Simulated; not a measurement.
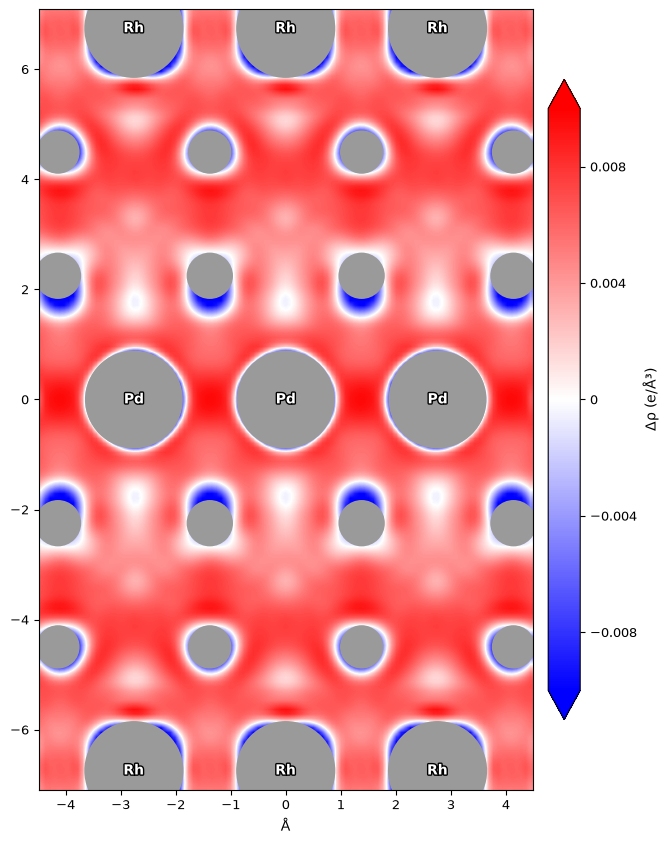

PdRh: difference of two self-consistent densities at the same geometry, ρ(LDA) − ρ(r2SCAN), on the (010) plane of the conventional cell. Grey discs cover the cores, where the PAW densities can't be compared. Cores are masked to 0.9 Å (Pd) and 0.9 Å (Rh).

Space group R-3m. The cell comes from a database of computed structures, not from a measurement.

Both runs: unnamed code, scalar-relativistic, plane waves and PAW, cutoffs of 420 and 500 eV, same k-points and PAW files (made with PBE).

```
Pd Rh
1.0
     2.75843    0.00000    0.00000
    -1.37921    2.38887    0.00000
     0.00000    0.00000   13.48574
Pd Rh
3 3
Direct
  0.66667 0.33333 0.33333
  0.33333 0.66667 0.66667
  0.00000 0.00000 0.00000
  0.66667 0.33333 0.83333
  0.00000 0.00000 0.50000
  0.33333 0.66667 0.16667
```

> What differs between the two levels of theory?

Against r2SCAN, and outside the masked cores, the largest gain, 0.010 e/Å³, lies 1.4 Å from a palladium nucleus, and the largest loss lies at the edge of the masked core of Rh.
- Bader charges are Pd −0.03 and Rh +0.03 e with r2SCAN and Pd −0.03 and Rh +0.03 e with LDA. Among metals such charges hang on how the charge between the atoms is shared out.
- At this volume the pressure is −8 GPa with r2SCAN and −18 GPa with LDA.

Run times: 31 s (LDA) and 99 s (base cell), on 1 thread of Arm Neoverse V1, with other jobs on the host.
